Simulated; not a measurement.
Start from this file.

```
CELL_PARAMETERS angstrom
5.90037 0.00000 0.00000
-2.95018 7.72652 0.00000
0.00000 0.00000 26.05486
ATOMIC_POSITIONS crystal
Ta 0.21612 0.93224 0.29249
Ta 0.21612 0.43224 0.29249
Ta 0.71612 0.93224 0.29249
Ta 0.71612 0.43224 0.29249
N 0.85934 0.71869 0.30475
N 0.85934 0.21869 0.30475
N 0.35934 0.71869 0.30475
N 0.35934 0.21869 0.30475
Ta 0.07546 0.65093 0.36604
Ta 0.07546 0.15093 0.36604
Ta 0.57546 0.65093 0.36604
Ta 0.57546 0.15093 0.36604
N 0.71869 0.43737 0.37830
N 0.71869 0.93737 0.37830
N 0.21869 0.43737 0.37830
N 0.21869 0.93737 0.37830
Ta 0.93602 0.37161 0.44033
Ta 0.93586 0.87152 0.44023
Ta 0.43601 0.37166 0.44031
Ta 0.43596 0.87151 0.44022
N 0.57869 0.15671 0.45217
N 0.57872 0.65679 0.45220
N 0.07851 0.15672 0.45217
N 0.07871 0.65674 0.45222
Ta 0.79087 0.08147 0.51260
Ta 0.79103 0.58162 0.51257
Ta 0.29075 0.08121 0.51241
Ta 0.29149 0.58173 0.51259
N 0.44625 0.89257 0.52251
N 0.44680 0.39266 0.52254
N 0.94648 0.89253 0.52249
N 0.94700 0.39294 0.52271
H 0.65413 0.73992 0.70751
Si 0.65937 0.75503 0.65023
H 0.74221 0.94174 0.63558
H 0.83004 0.67459 0.62885
H 0.41008 0.66134 0.62946
```

What would you see if this were drawn?

Formula: Ta₁₆SiH₄N₁₆. With Z = 1, the cell contains 16 Ta, 1 Si, 4 H, 16 N. Around each H lies one Si at 1.49 Å. Si is surrounded by four H in a tetrahedral arrangement at 1.49 Å.

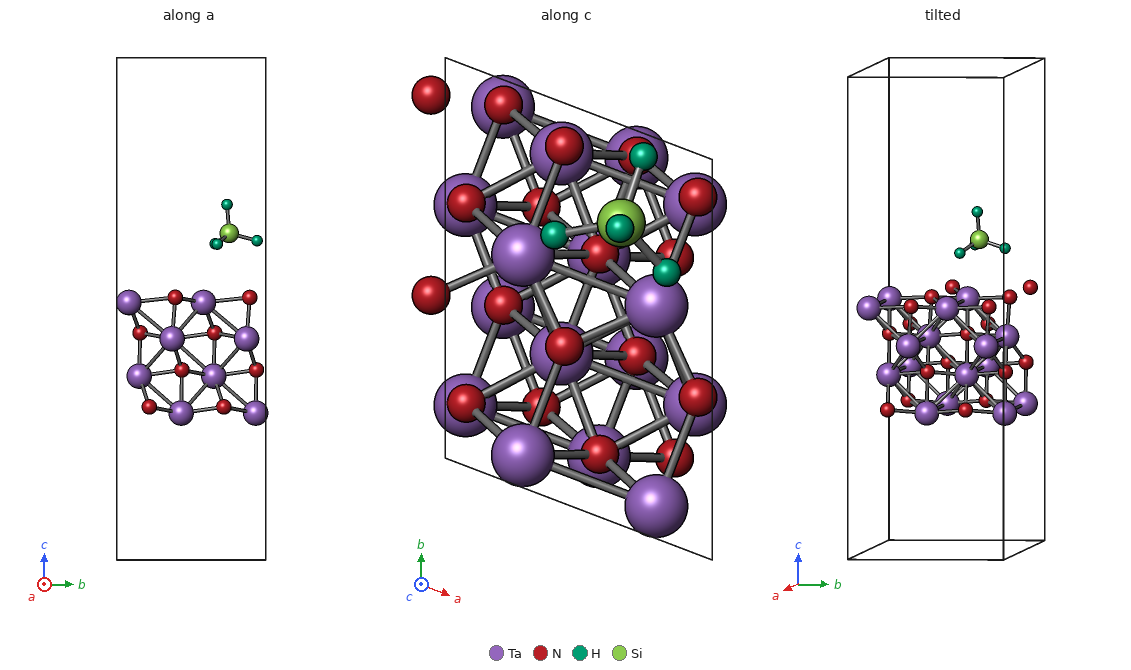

Drawn in the ball-and-stick manner and seen along the a axis, along the c axis and slightly off an axis. Thin lines show the simulation cell, with boundary atoms drawn in all their periodic places. Colours: tantalum purple, silicon green, hydrogen teal, nitrogen red.

Its origin is a structure based on an entry of the Crystallography Open Database, from which, or from its relaxed cell, a slab was cut and an adsorbate added. The atoms were relaxed in a fixed cell with the program, DFT PBE, scalar-relativistic, plane waves, PAW, but for 16 held in place.

Time and hardware: the PBE relaxation behind this (37 atoms in its input) took 5.4 min of wall time on 4 threads of Intel Xeon 6975P-C (Granite Rapids), with a peak memory of 4.4 GiB. Command: `dft run input.yaml --threads 4 --pin off --max-ram 12288MiB --backend cpu --events-out ev --progress --plain --runs-dir out`. The host was shared, so the time is rough. The program was a development build.
